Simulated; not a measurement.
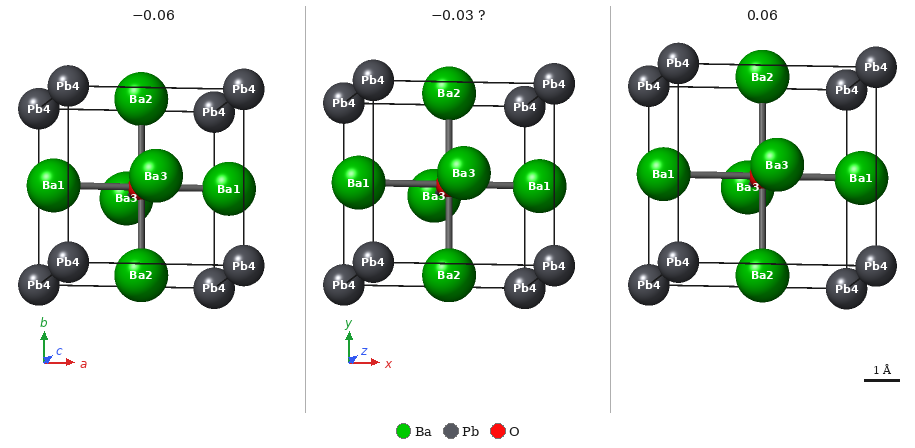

A scan of crystalline Ba₃PbO (Pm-3m): the cell is strained equally along x and y, with the atoms kept at their fractional coordinates. x, y and z are the Cartesian axes of the input. A ball-and-stick model of the cell of the calculation, seen along the c axis, with a slight tilt.

All numbers below come from DFT r2SCAN, scalar-relativistic, plane waves, PAW. (plane-wave cutoff 500 eV; k-point mesh 10 × 10 × 10; occupations gaussian; smearing width 0.15 eV; no spin polarisation). Energies (free energies at the smearing named) are counted from the cell as listed in its source, which wasn't relaxed.

| strain | E − E(ref) (meV/atom) |
| --- | --- |
| −0.060 | 105.7 |
| −0.045 | 60.0 |
| −0.030 | ? |
| 0.000 | 0.0 |
| 0.015 | 0.3 |
| 0.030 | 8.6 |
| 0.045 | 23.7 |
| 0.060 | 44.7 |

### One row is withheld. What is its energy?

A straight line between the two neighbours gives 40.0 meV/atom. A cubic through the four nearest rows (−0.060, −0.045, 0.000, 0.015) gives, with Lagrange weights, (−0.3000)(105.7) + (1.0000)(60.0) + (0.5000)(0.0) + (−0.2000)(0.3) = 28.2 meV/atom. The calculation gives 28.4 meV/atom, so the cubic is 0.2 meV/atom too low and the straight line 11.6 meV/atom too high, as the curve bends upwards here.

The whole profile:

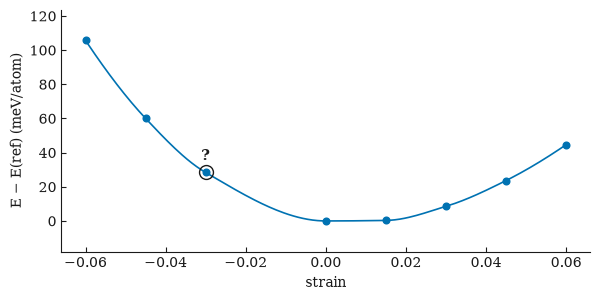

Run times: 8 of the runs behind this (r2SCAN single point; inputs of 5 atoms) needed 67 s to 1.7 min of wall time each (median 79 s), on one thread of Arm Neoverse V1 or Arm Neoverse V2. Launch command: `dft run input.yaml --threads 1 --pin off --max-ram 2560MiB --backend cpu --events-out ev --progress --plain --runs-dir out`. The hosts were shared with other jobs. The program was a development build.
